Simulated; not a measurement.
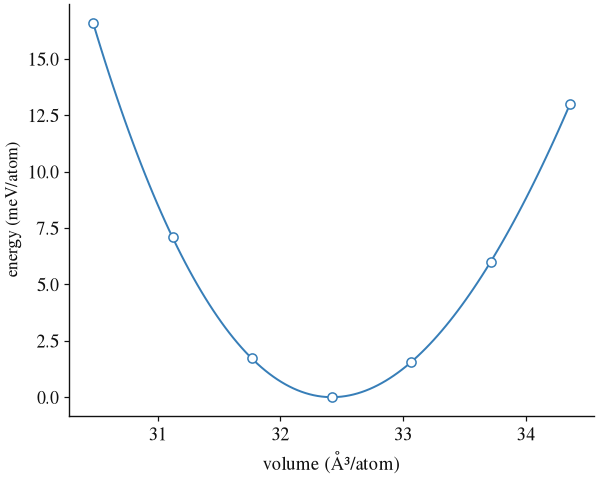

The plot gives the computed energy against volume for Pb, space group C2/m (No. 12).

Structure:
```xyz
2
Lattice="3.0386 -1.7503 0.0000 3.0386 1.7503 0.0000 -2.1155 0.0000 6.0952" Properties=species:S:1:pos:R:3 pbc="T T T"
Pb    3.9848    0.0000    4.4269
Pb   -0.0230    0.0000    1.6683
```

Computed with an electronic-structure code: plane-wave DFT, no spin polarisation; energies at scaled volumes of the given cell, shape and fractions fixed, counted from the fit's minimum, third-order Birch-Murnaghan fit. Level: HSE06.

```tsv
setting	value
k mesh	6×6×4
occupations	Fermi–Dirac
smearing width	0.05 eV
potentials	built-in PAW
wave cutoff	420 eV
density cutoff	1680 eV
```

From this curve and the settings, what does the calculation give for the pressure at the same points?

The pressure falls from 2.90 GPa at volume 30.47 Å³/atom to −2.03 GPa at 34.36 Å³/atom, and changes sign near 32.42 Å³/atom.

| volume (Å³/atom) | pressure (GPa) |
| --- | --- |
| 30.47 | 2.90 |
| 31.12 | 1.82 |
| 31.77 | 0.85 |
| 32.42 | 0.00 |
| 33.07 | −0.75 |
| 33.71 | −1.43 |
| 34.36 | −2.03 |

Caveats: coarse k mesh; spin-orbit coupling left out, heavy elements; shape and atomic fractions are frozen while scaling, which makes layered, chain and framework solids too stiff.

Time and hardware: a run of the HSE06 equation of state behind this (2 atoms in its input) took 3.4 min of wall time on 2 threads of AMD EPYC 7R13 (Zen 3). The host was shared, so the time is rough. The program was a development build.
